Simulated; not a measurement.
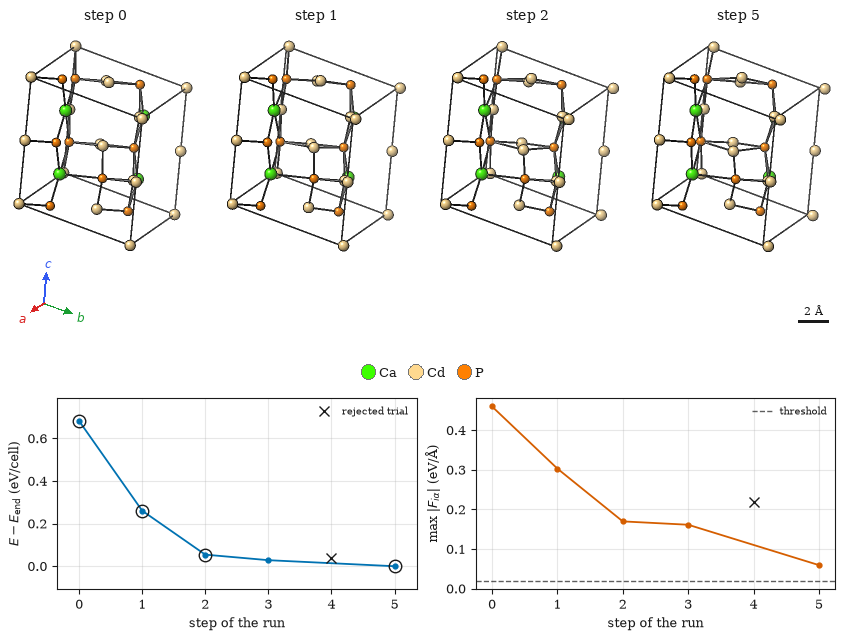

Frames of a relaxation of a defect cell of composition Ca4Cd8P7 (cell charge +3), marked on the history of the run. Style: ball-and-stick. Shown: the cell of the calculation (origin shifted), slightly off an axis.

Case: P vacancy, atoms relaxed.

Theory: DFT PBE, scalar-relativistic, plane waves, PAW.

Input file:
```yaml
crystal:
  lattice:
    - [-2.1564337159, 3.7350527592, -7.0592448195]
    - [-2.1564337159, 3.7350527592, 7.0592448195]
    - [8.6257348639, -1.0e-10, 0.0]
  atoms:
    - { symbol: Ca, position: [0.5, 0.5, 0.5] }
    - { symbol: Ca, position: [0.0, 0.0, 0.5] }
    - { symbol: Ca, position: [0.5, 0.5, 0.0] }
    - { symbol: Ca, position: [0.0, 0.0, 0.0] }
    - { symbol: Cd, position: [0.0138888271, 0.6527778396, 0.1666666667] }
    - { symbol: Cd, position: [0.5138888271, 0.1527778396, 0.1666666667] }
    - { symbol: Cd, position: [0.0138888271, 0.6527778396, 0.6666666667] }
    - { symbol: Cd, position: [0.5138888271, 0.1527778396, 0.6666666667] }
    - { symbol: Cd, position: [0.9861111729, 0.3472221604, 0.3333333333] }
    - { symbol: Cd, position: [0.4861111729, 0.8472221604, 0.3333333333] }
    - { symbol: Cd, position: [0.9861111729, 0.3472221604, 0.8333333333] }
    - { symbol: Cd, position: [0.4861111729, 0.8472221604, 0.8333333333] }
    - { symbol: P, position: [0.7137327816, 0.952933885, 0.1666666667] }
    - { symbol: P, position: [0.2137327816, 0.452933885, 0.6666666667] }
    - { symbol: P, position: [0.7137327816, 0.952933885, 0.6666666667] }
    - { symbol: P, position: [0.7862672184, 0.547066115, 0.3333333333] }
    - { symbol: P, position: [0.2862672184, 0.047066115, 0.3333333333] }
    - { symbol: P, position: [0.7862672184, 0.547066115, 0.8333333333] }
    - { symbol: P, position: [0.2862672184, 0.047066115, 0.8333333333] }
total_charge: 3
basis:
  ecutwfc: 420
kpoints:
  mp_grid: { grid: [4, 4, 4] }
hamiltonian:
  xc: pbe
scf:
  occupations: { method: gaussian, width: 0.05 }
output:
  forces: true
  stress: true
  eigenvalues: true
  write_density: true
  write_potential: true
  elf: true
  volumetric_format: npy
relax:
  adjacent_minimum: "off"
  f_tol: 0.02
  max_steps: 50
```

Command:
```bash
dft run input.yaml --threads 4 --pin off --max-ram 9216MiB --backend cpu --events-out ev --progress --plain --runs-dir out
```

### Describe the path.

The run was cut off at its time limit before the relaxation converged, so the last structure is only a point on the way. The largest move is that of Cd11, 0.46 Å along [−1 −1 −2]. By element the largest moves are Cd 0.46 Å, Ca 0.26 Å, P 0.23 Å. The cell stays as it was. Some distances before and after: Cd11–P18 2.821 → 2.613 Å, Cd6–P13 2.821 → 3.016 Å, Cd10–P17 2.821 → 2.642 Å, Cd6–P19 2.635 → 2.543 Å. Among the angles between lasting bonds that change: P14–Cd11–P15 109.9° → 122.9°, P13–Cd10–P17 109.1° → 118.0°, P13–Ca4–P19 180.0° → 171.3°. After 4 accepted moves (5 points after the start) the energy has fallen by 0.682 eV per cell of the calculation. The largest force component goes from 0.46 to 0.06 eV/Å. The line search rejected the trial step at point 4 of the run, counted from 0. The run took 5.7 min on 4 threads of Arm Neoverse V2, with other jobs on the host, peak memory 2.2 GiB. From step 0 to 1: Ca1 moves most (0.20 Å), energy −0.421 eV per cell of the calculation. From step 1 to 2: Cd11 moves most (0.19 Å), energy −0.206 eV per cell of the calculation. From step 2 to 5: Cd11 moves most (0.12 Å), energy −54.4 meV per cell of the calculation.

Limits of the set-up: the periodic images lie only 8.3 Å apart, so the values are limited by the cell's size; the cell is charged, on a uniform background, and energies carry no finite-size correction.
